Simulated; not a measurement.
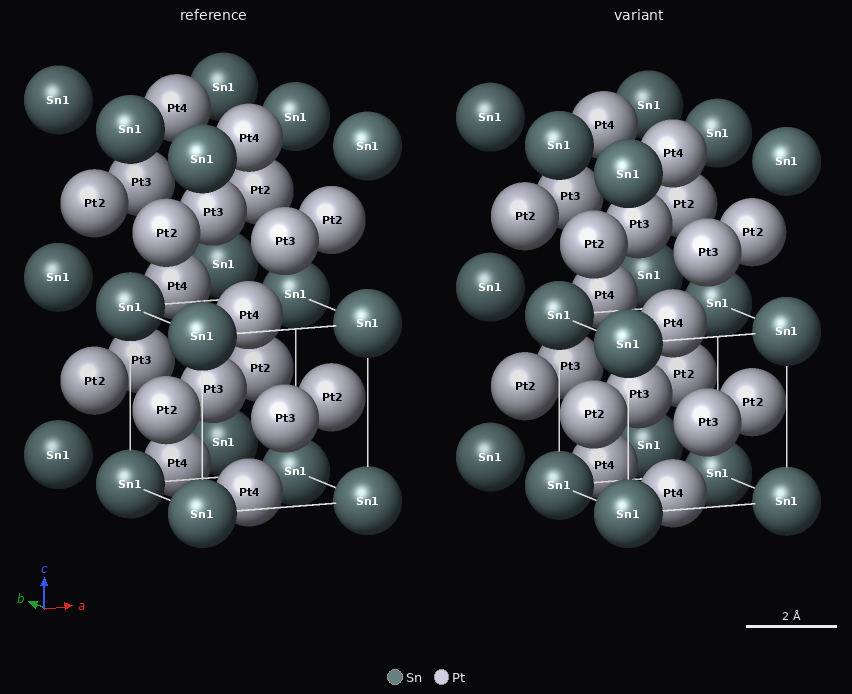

Left: solid SnPt$_{3}$ (set up in Pm-3m). Right: the same structure after one change, at the same scale. A spheres-only model of the cell of the calculation, repeated 1 × 2 × 2 with one cell outlined, seen slightly off an axis.

Computed with DFT PBEsol, scalar-relativistic, plane waves, PAW. Settings: plane-wave cutoff 420 eV; k-point mesh 10 × 10 × 10; occupations gaussian; smearing width 0.1 eV; no spin polarisation.

What was changed?

All lengths are scaled by −4.2 % (volume −12.0 %), the atoms keeping their fractional coordinates. No relaxation follows.

And its effect?

It costs 217 meV per atom. Pressure: 0.0 GPa before, 41.2 GPa after. All forces vanish by symmetry. Near-neighbour distances before and after: Pt–Sn 2.833 → 2.715 Å, Pt–Pt 2.833 → 2.715 Å. The space group stays Pm-3m (No. 221).

Timing: of two timed runs behind this (PBEsol single point; inputs of 4 atoms), the shorter took 12 s of wall time and the longer 99 s, on one thread of Intel Xeon at 2.5 GHz (Skylake/Cascade Lake). The hosts were shared with other jobs. The program was a development build.
